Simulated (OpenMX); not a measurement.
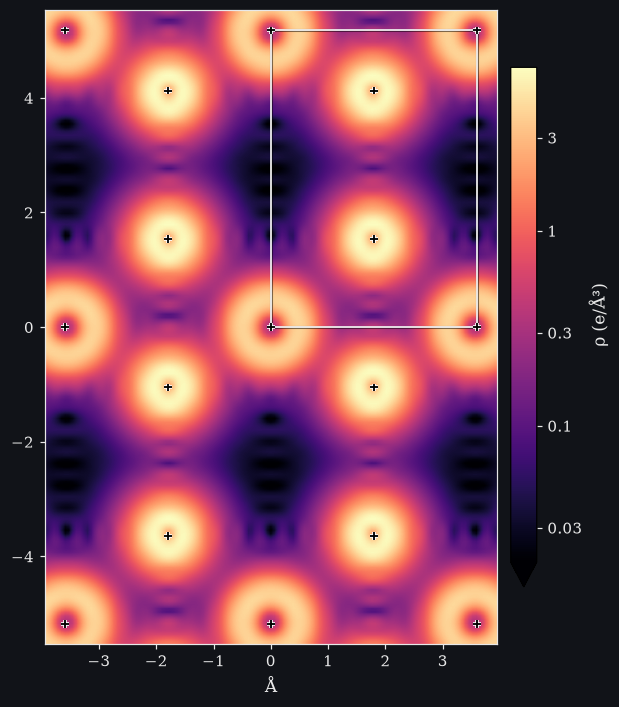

The valence pseudo-density on a plane through atoms (crosses mark nuclei in the plane).

Computed with Kohn-Sham DFT of a periodic cell, PBE, OpenMX 2013 PBE set (OpenMX).

Candidates:
A. ZrO2, a = 3.60 Å, b = 3.60 Å, c = 5.18 Å, α = 90.00°, β = 90.00°, γ = 90.00°. Space group P4₂/nmc; computed pressure about 10 GPa in this cell.
B. BaTiO3, a = 4.07 Å, b = 5.79 Å, c = 5.69 Å, α = 90.00°, β = 90.00°, γ = 90.00°. Space group Amm2; not relaxed (largest force 0.6 eV/Å); computed pressure about −3 GPa in this cell.
C. KI, a = 5.00 Å, b = 7.07 Å, c = 5.00 Å, α = 90.00°, β = 90.00°, γ = 90.00°. Space group Imm2; changed on purpose from its base cell (atom 1 moved by [0.0, -0.0354, -0.0354] A).

Which system is this?

Answer. Candidate A: ZrO2 on the (010) plane of the conventional cell, which holds Zr and O. Zr–O (2.08 Å): ρ at the midpoint is about 0.66 e/Å³. Zr–O (2.37 Å): ρ is about 0.33 e/Å³ halfway.

Wall-clock times: PBE single point (2 atoms), 67 s; PBE band structure (2 runs, 5 to 6 atoms), 3.8 to 5.2 min each. They ran on one thread of Arm Neoverse V1. Launch command of the longest: `openmx BaTiO3.dat -nt 1 > BaTiO3.std`. This isn't a like-for-like benchmark. The hosts were shared, so the times are rough.
